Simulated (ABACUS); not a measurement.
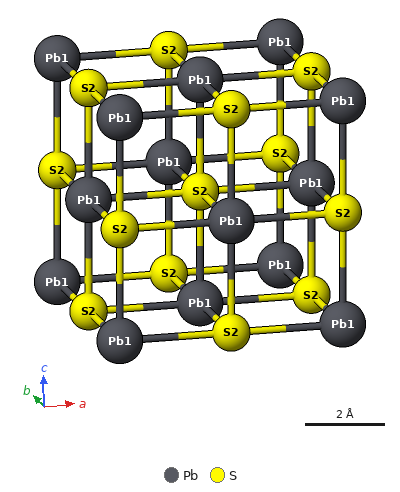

*The starting structure (ball-and-stick view of the cell 4 times as large as that of the calculation, set on its symmetry axes, seen slightly off an axis; atoms are numbered from 1 in the order of the input).*

Near neighbours in the crystal (not all of them lie inside the picture): Pb has 6 S at 2.97 Å; S has 6 Pb at 2.97 Å.

**Geometry relaxation of PbS (part 1 of 2)**

System: PbS (Fm-3m, 2 atoms in the cell).
Method: Kohn-Sham DFT of a periodic cell, WC, GBRV ultrasoft 1.5 PBEsol, no spin polarisation (ABACUS 3.10.1).

The structure derives from an entry of the Crystallography Open Database.

What the program printed:
```
ABACUS v3.10.1

               Atomic-orbital Based Ab-initio Computation at UStc

 ------------------------------------------------------------------------------------

 READING GENERAL INFORMATION
                           global_out_dir = OUT.PbS/
                           global_in_card = INPUT
                               pseudo_dir = ./
                              orbital_dir =
                                    DSIZE = 4
                                    GSIZE = 1

 READING UNITCELL INFORMATION
                                    ntype = 2
                  lattice constant (Bohr) = 1.88973
              lattice constant (Angstrom) = 1

 READING ATOM TYPE 1
                               atom label = Pb
                      L=0, number of zeta = 1
                      L=1, number of zeta = 1
                      L=2, number of zeta = 1
             number of atom for this type = 1

 READING ATOM TYPE 2
                               atom label = S
                      L=0, number of zeta = 1
                      L=1, number of zeta = 1
                      L=2, number of zeta = 1
             number of atom for this type = 1

                        TOTAL ATOM NUMBER = 2
DIRECT COORDINATES
    atom                   x                   y                   z     mag                  vx                  vy                  vz
taud_Pb1            0.0000000000        0.0000000000        0.0000000000  0.0000        0.0000000000        0.0000000000        0.0000000000
taud_S1            0.5000000000        0.5000000000        0.5000000000  0.0000        0.0000000000        0.0000000000        0.0000000000

                          Volume (Bohr^3) = 345.054
                             Volume (A^3) = 51.1317

 Lattice vectors: (Cartesian coordinate: in unit of a_0)
             +4.16615                  -0                  -0
             +2.08308            +3.60799                  -0
             +2.08308            +1.20266            +3.40165
 Reciprocal vectors: (Cartesian coordinate: in unit of 2 pi/a_0)
             +0.24003           -0.138581          -0.0979917
                   -0           +0.277162          -0.0979917
                   +0                  -0           +0.293975
 The esolver type has been set to : ksdft_pw

                PAO radial cut off (Bohr) = 10

 Read in pseudopotential file is pb_pbesol_v1.uspp.F.UPF
                     pseudopotential type = US
          exchange-correlation functional = PBEsol
                 nonlocal core correction = 1
                        valence electrons = 14
                                     lmax = 2
                           number of zeta = 3
                     number of projectors = 6
                           L of projector = 0
                           L of projector = 0
                           L of projector = 1
                           L of projector = 1
                           L of projector = 2
                           L of projector = 2
 XC functional updated to : wc
          exchange-correlation functional = WC
                PAO radial cut off (Bohr) = 10

 Read in pseudopotential file is s_pbesol_v1.4.uspp.F.UPF
                     pseudopotential type = US
          exchange-correlation functional = PBEsol
                 nonlocal core correction = 1
                        valence electrons = 6
                                     lmax = 2
                           number of zeta = 2
                     number of projectors = 6
                           L of projector = 0
                           L of projector = 0
                           L of projector = 1
                           L of projector = 1
                           L of projector = 2
                           L of projector = 2
 XC functional updated to : wc
          exchange-correlation functional = WC
     initial pseudo atomic orbital number = 13

 SETUP THE ELECTRONS NUMBER
            electron number of element Pb = 14
      total electron number of element Pb = 14
             electron number of element S = 6
       total electron number of element S = 6
            AUTOSET number of electrons:  = 20
                           occupied bands = 10
                                   NBANDS = 14
                                   NLOCAL = 18

%%%%%%%%%%%%%%%%%%%%%%%%%%%%%%%%%%%%%%%%%%%%%%%%%%%%%%%%%%%%%%%%%%%%%%%%%%%%%%%%%%%%%%%%%%%%%%%%%%%%%%%%%%
 Warning: the number of valence electrons in pseudopotential > 4 for Pb: [Xe] 4f14 5d10 6s2 6p2
 Pseudopotentials with additional electrons can yield (more) accurate outcomes, but may be less efficient.
 If you're confident that your chosen pseudopotential is appropriate, you can safely ignore this warning.
%%%%%%%%%%%%%%%%%%%%%%%%%%%%%%%%%%%%%%%%%%%%%%%%%%%%%%%%%%%%%%%%%%%%%%%%%%%%%%%%%%%%%%%%%%%%%%%%%%%%%%%%%%

 SETUP THE PLANE WAVE BASIS
 energy cutoff for charge/potential (unit:Ry) = 160
            fft grid for charge/potential = [ 32, 32, 32 ]
                        fft grid division = [ 1, 1, 1 ]
        big fft grid for charge/potential = [ 45, 45, 45 ]
                                     nbxx = 91125
                                     nrxx = 32768

 SETUP PLANE WAVES FOR CHARGE/POTENTIAL
                    number of plane waves = 11791
                         number of sticks = 673

 PARALLEL PW FOR CHARGE/POTENTIAL
     PROC   COLUMNS(POT)             PW
        1            673          11791
 --------------- sum -------------------
        1            673          11791
                            number of |g| = 169
                                  max |g| = 14.4036
                                  min |g| = 0

 energy cutoff for dense charge/potential (unit:Ry) = 320
      fft grid for dense charge/potential = [ 45, 45, 45 ]
                                     nrxx = 91125

 SETUP PLANE WAVES FOR dense CHARGE/POTENTIAL
                    number of plane waves = 33487
                         number of sticks = 1369

 PARALLEL PW FOR dense CHARGE/POTENTIAL
     PROC   COLUMNS(POT)             PW
        1           1369          33487
 --------------- sum -------------------
        1           1369          33487
                            number of |g| = 338
                                  max |g| = 28.9223
                                  min |g| = 0

----------- Double Check Mixing Parameters Begin ------------
mixing_type: broyden
mixing_beta: 0.7
mixing_gg0: 1
mixing_gg0_min: 0.1
mixing_ndim: 8
----------- Double Check Mixing Parameters End ------------

 LATTICE VECTORS: (CARTESIAN COORDINATE: IN UNIT OF A0)
             +4.16615                  -0                  -0
             +2.08308            +3.60799                  -0
             +2.08308            +1.20266            +3.40165
                       right hand lattice = 1
                                   NORM_A = 4.16615
                                   NORM_B = 4.16615
                                   NORM_C = 4.16615
                           ALPHA (DEGREE) = 60
                           BETA  (DEGREE) = 60
                           GAMMA (DEGREE) = 60

 The lattice vectors have been changed (STRU_SIMPLE.cif)

(for optimal symmetric configuration:)
                             BRAVAIS TYPE = 3
                     BRAVAIS LATTICE NAME = 03. Cubic F (face-centered)
                                    ibrav = 3
                                    IBRAV = 3
                                  BRAVAIS = FACE CENTERED CUBIC
                       LATTICE CONSTANT A = 5.89183
Original cell was already a primitive cell.
                        ROTATION MATRICES = 48
              PURE POINT GROUP OPERATIONS = 48
                   SPACE GROUP OPERATIONS = 48
                              POINT GROUP = O_h
               POINT GROUP IN SPACE GROUP = O_h

 SETUP K-POINTS
                                    nspin = 1
                   Input type of k points = Monkhorst-Pack(Gamma)
                                   nkstot = 216
                       right hand lattice = 1
(for reciprocal lattice: )
                             BRAVAIS TYPE = 2
                     BRAVAIS LATTICE NAME = 02. Cubic I (body-centered)
                                    ibrav = 2
                       right hand lattice = 1
(for k-lattice: )
                             BRAVAIS TYPE = 2
                     BRAVAIS LATTICE NAME = 02. Cubic I (body-centered)
                                    ibrav = 2
                       right hand lattice = 1
                        ROTATION MATRICES = 48
                               nkstot_ibz = 16
K-POINTS REDUCTION ACCORDING TO SYMMETRY
     IBZ    DIRECT_X    DIRECT_Y    DIRECT_Z  WEIGHT  ibz2bz
       1  0.00000000  0.00000000  0.00000000  0.0046       0
       2  0.16666667  0.16666667  0.16666667  0.0370       1
       3  0.33333333  0.33333333  0.33333333  0.0370       2
       4  0.50000000  0.50000000  0.50000000  0.0185       3
       5  0.16666667  0.16666667  0.00000000  0.0278       7
       6  0.33333333  0.33333333  0.16666667  0.1111       8
       7  0.50000000  0.50000000  0.33333333  0.1111       9
       8  0.50000000  0.33333333  0.33333333  0.1111      10
       9  0.33333333  0.16666667  0.16666667  0.0556      11
      10  0.33333333  0.33333333  0.00000000  0.0278      14
      11  0.50000000  0.50000000  0.16666667  0.1111      15
      12 -0.33333333  0.33333333  0.33333333  0.0556      16
      13  0.50000000  0.50000000  0.00000000  0.0139      21
      14  0.50000000  0.33333333  0.16666667  0.1111      51
      15  0.50000000  0.33333333 -0.33333333  0.1111      52
      16  0.50000000  0.33333333 -0.16666667  0.0556      58

                               nkstot now = 16
[... K-POINTS DIRECT COORDINATES: 16 rows ...]

           k-point number in this process = 4
       minimum distributed K point number = 4
[... stars of the k points ...]

[... K-POINTS CARTESIAN COORDINATES: 4 rows ...]

[... K-POINTS DIRECT COORDINATES: 4 rows ...]

 SETUP PLANE WAVES FOR WAVE FUNCTIONS
     energy cutoff for wavefunc (unit:Ry) = 40
              fft grid for wave functions = [ 32, 32, 32 ]
                    number of plane waves = 1837
                         number of sticks = 199

 PARALLEL PW FOR WAVE FUNCTIONS
     PROC   COLUMNS(POT)             PW
        1            199           1837
 --------------- sum -------------------
        1            199           1837

 SETUP NONLOCAL PSEUDOPOTENTIALS IN PLANE WAVE BASIS
 Pb non-local projectors:
 projector 1 L=0
 projector 2 L=0
 projector 3 L=1
 projector 4 L=1
 projector 5 L=2
 projector 6 L=2
 S non-local projectors:
 projector 1 L=0
 projector 2 L=0
 projector 3 L=1
 projector 4 L=1
 projector 5 L=2
 projector 6 L=2
      TOTAL NUMBER OF NONLOCAL PROJECTORS = 36

 Init Non-Local PseudoPotential table :
 Init Non-Local-Pseudopotential done.

                                     npwx = 1476

 Make real space PAO into reciprocal space.
       max mesh points in Pseudopotential = 789
     dq(describe PAO in reciprocal space) = 0.01
                                    max q = 763

 number of pseudo atomic orbitals for Pb is 3
WARNING: norm of atomic wavefunction # 3 of atomic type Pb is 0.999472, renormalized

 number of pseudo atomic orbitals for S is 2
WARNING: norm of atomic wavefunction # 2 of atomic type S is 0.999996, renormalized

 -------------------------------------------
 SELF-CONSISTENT
 -------------------------------------------
                                 init_chg = atomic

 PW ALGORITHM --------------- ION=   1  ELEC=   1--------------------------------

 Notice: Threshold on eigenvalues was too large.
 hsover_error=0.2 > DRHO=0.110569
 Origin diag ethr = 0.01
 New diag ethr = 0.000552845

 Density error is 0.107402288464
                          Error Threshold = 0.000552844683412
----------------------------------------------------------
     Energy           Rydberg                 eV
----------------------------------------------------------
 E_KohnSham     -188.2888291476      -2561.8009461562
 E_Harris       -188.8823235874      -2569.8758522682
 E_Fermi        0.6319258271         8.5977919626
----------------------------------------------------------

 PW ALGORITHM --------------- ION=   1  ELEC=   2--------------------------------

 Density error is 0.0302864040524
                          Error Threshold = 0.000537011442321
----------------------------------------------------------
     Energy           Rydberg                 eV
----------------------------------------------------------
 E_KohnSham     -188.3185637097      -2562.2055056281
 E_Harris       -188.0881031088      -2559.0699282916
 E_Fermi        0.6634026347         9.0260558996
----------------------------------------------------------

 PW ALGORITHM --------------- ION=   1  ELEC=   3--------------------------------

 Density error is 0.000585766432921
                          Error Threshold = 0.000151432020262
----------------------------------------------------------
     Energy           Rydberg                 eV
----------------------------------------------------------
 E_KohnSham     -188.3248840633      -2562.2914984497
 E_Harris       -188.3501302199      -2562.6349900324
 E_Fermi        0.6521462381         8.8729047673
----------------------------------------------------------

 PW ALGORITHM --------------- ION=   1  ELEC=   4--------------------------------

 Density error is 1.17067219365e-05
                          Error Threshold = 2.92883216461e-06
----------------------------------------------------------
     Energy           Rydberg                 eV
----------------------------------------------------------
 E_KohnSham     -188.3249716182      -2562.2926896960
 E_Harris       -188.3133580338      -2562.1346787743
 E_Fermi        0.6535759034         8.8923563617
----------------------------------------------------------

 PW ALGORITHM --------------- ION=   1  ELEC=   5--------------------------------

 Density error is 1.60521958111e-06
                          Error Threshold = 5.85336096824e-08
----------------------------------------------------------
     Energy           Rydberg                 eV
----------------------------------------------------------
 E_KohnSham     -188.3249938551      -2562.2929922445
 E_Harris       -188.3270297540      -2562.3206920704
 E_Fermi        0.6535098445         8.8914575840
----------------------------------------------------------

 PW ALGORITHM --------------- ION=   1  ELEC=   6--------------------------------

 Density error is 3.63655095473e-08
                          Error Threshold = 8.02609790556e-09
----------------------------------------------------------
     Energy           Rydberg                 eV
```
